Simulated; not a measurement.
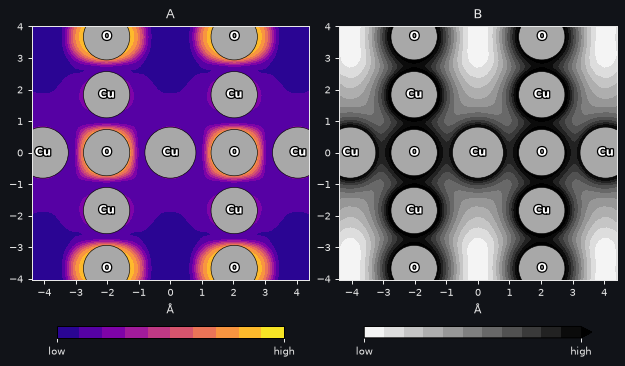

Cu₃O₂: 2 fields on the (100) plane of the conventional cell, with unlabelled colour scales. Grey discs cover the atomic cores.

Space group I4/mmm; a cell that goes back to a database of computed crystals (as listed there, or changed since), not necessarily the ambient phase; computed pressure about −2 GPa in this cell.

Method: Kohn-Sham DFT of a periodic cell, HSE06, built-in PAW.

Which field does each panel show? The fields are: electron localisation function and valence pseudo-density.

Panel A: electron localisation function. Panel B: valence pseudo-density. From the grid: Cu–O (1.84 Å): the density is about 0.83 e/Å³ at the midpoint; the ELF peaks at about 0.80 in the valence shell of O, 0.6 Å from its nucleus, and is about 0.20 at the midpoint: no shared electron pair shows on this line. Cu–O (2.02 Å): ρ at the midpoint is about 0.53 e/Å³; the ELF peaks at about 0.75 in the valence shell of O, 0.6 Å from its nucleus, and is about 0.20 at the midpoint (no localised pair shows between them).

The HSE06 band structure behind this (5 atoms in its input) took 3.1 min on one NVIDIA H100 GPU, with 2 threads of AMD EPYC 7R13 (Zen 3). The host was shared, so the time is rough. The program was a development build.
